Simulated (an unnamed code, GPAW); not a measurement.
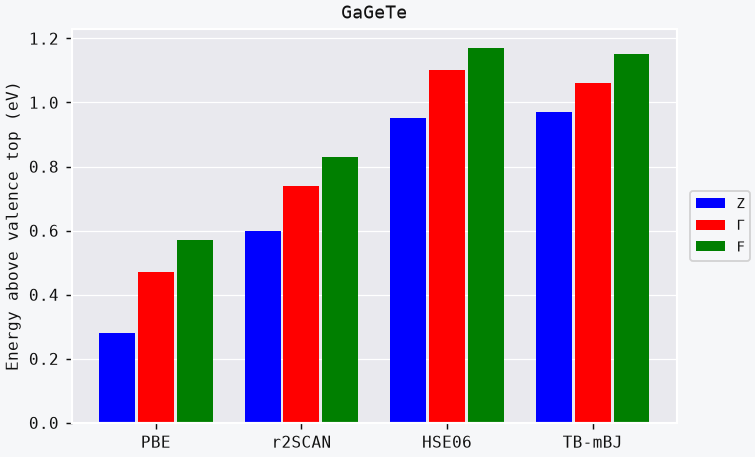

Lowest conduction level at each named k point, counted from the valence-band top at Z, by several methods on one cell of GaGeTe, space group R-3m, 6 atoms in the primitive cell; a = 4.072 Å, c = 36.015 Å (hexagonal axes). All runs are without spin-orbit coupling and carry no moments. In reduced coordinates of the cell that was run, Z is (0.5, 0.5, 0.5) and F is (0.5, 0.5, 0).

```
method      program  Z (eV)  Γ (eV)  F (eV)
   PBE      unnamed    0.28    0.47    0.57
r2SCAN  unnamed LAPW    0.60    0.74    0.83
 HSE06      unnamed    0.95    1.10    1.17
TB-mBJ         GPAW    0.97    1.06    1.15
```

One method is left out: PBE0. Predict its row. It was run as: PBE0, unnamed-code PAW, 6×6×6 k mesh, 420 eV cutoff, Fermi-Dirac smearing of 0.05 eV (unnamed code).

Answer. PBE0 keeps the long-range exact exchange that HSE06 screens off, so it lies above HSE06, here by 0.57 eV at Z. PBE0 gives 1.52 eV at Z, 1.69 eV at Γ and 1.77 eV at F, which is +1.24 eV from PBE at Z.

Does PBE0 shift these levels rigidly from PBE?

Answer. The shifts are +1.24 eV at Z, +1.22 eV at Γ and +1.20 eV at F, and at points that aren't plotted +1.23 eV (L): over the named points that both runs hold, a spread of 0.04 eV on a mean of 1.22 eV, so one shift describes them well.

How do the methods rank at Z?

Answer. From low to high: PBE 0.28, r2SCAN 0.60, HSE06 0.95, TB-mBJ 0.97, PBE0 1.52 eV. Too close to rank are HSE06 against TB-mBJ (different programs, potentials and cutoffs).

Settings. PBE: unnamed-code PAW, 8×8×8 k mesh, 420 eV cutoff, Gaussian smearing of 0.013 eV (unnamed code). r2SCAN: all-electron LAPW, 8×8×8 k mesh, Fermi-Dirac smearing of 0.05 eV (unnamed code). HSE06: unnamed-code PAW, 6×6×6 k mesh, 420 eV cutoff, Fermi-Dirac smearing of 0.05 eV (unnamed code). TB-mBJ: GPAW PAW data sets for LDA (gpaw-data 1.2.1), 6×6×6 k mesh, 600 eV cutoff, Fermi-Dirac smearing of 0.05 eV (GPAW 26.7.0).

These are five of the 7 methods that were run on this cell. The runs come from different programs and meshes, which adds differences of its own. The cell is a database's computed one. Spin-orbit coupling is left out, which matters for Te and Ge. HSE06, TB-mBJ and PBE0: the PAW data sets were made with another functional. LDA, GGA and most meta-GGA functionals understate gaps. TB-mBJ: this is a model potential built to give gaps, with no total energy. TB-mBJ: the potentials hold the d shell of Ga in the core, which widens gaps. In reduced coordinates of the cell that was run, L is (0.5, 0, 0).

Wall time of the runs with 6 atoms in the input: r2SCAN band structure in the unnamed code, 23 s on 4 threads; PBE single point in the unnamed code, 25 s on 2 threads; PBE0 single point in the unnamed code, 2.1 min on one NVIDIA H100 GPU, with 2 threads; HSE06 band structure in the unnamed code, 11 min on one NVIDIA H100 GPU, with 2 threads. They ran on 2 to 4 threads of various AMD EPYC and Arm Neoverse processors, plus one NVIDIA H100 GPU for 2 of the runs. The times give a sense of scale, and aren't a controlled comparison. The hosts were shared, so the times are rough. The unnamed code was a development build.
